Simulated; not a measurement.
```
CELL_PARAMETERS angstrom
3.00408 0.00000 0.00000
0.00000 3.00408 0.00000
0.00000 0.00000 21.00817
ATOMIC_POSITIONS crystal
Al 0.00000 0.00000 0.35700
Ru 0.50000 0.50000 0.42850
Al 0.00000 0.00000 0.50000
Ru 0.50000 0.50000 0.57150
Al 0.00000 0.00000 0.64300
```

Changed on purpose from its base cell (repeats removed: 1); not relaxed (largest force 1.6 eV/Å); computed without spin polarisation.

Computed with an electronic-structure code, DFT PBE, scalar-relativistic, plane waves, PAW.

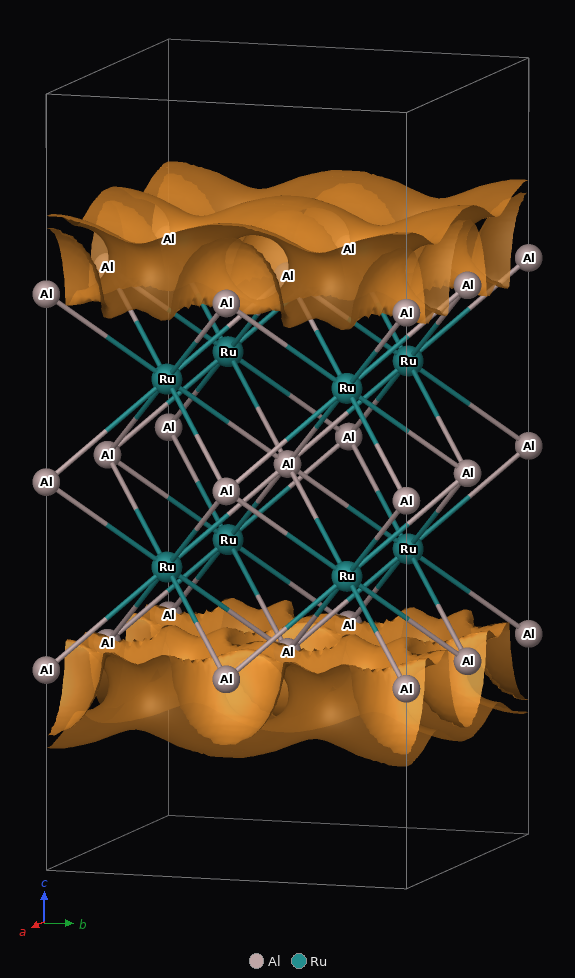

Al$_{3}$Ru$_{2}$ (slab). Isosurface of the ELF at 0.6 (orange), seen slightly off an axis. Only the valence region is drawn (cores and ρ < 0.01 e/Å³ removed). Sticks mark near contacts.

Q: Describe the localisation domains.

A: The ELF exceeds this value in sheets that run through the cell in two directions, counted in one cell of 5 atoms. Counts are for one cell; the picture repeats the cell along the surface. Along the contacts the grid gives the following. Al–Ru (2.60 Å): the ELF is about 0.40 at the midpoint.

Time and hardware: the PBE single point behind this (5 atoms in its input) took 18 s on one thread of virtual AMD Turin (Zen 5), with a peak memory of 0.48 GiB. Command: `dft run input.yaml --threads 1 --pin off --max-ram 2560MiB --backend cpu --events-out ev --progress --plain --runs-dir out`. The host was shared, and the program was a development build.
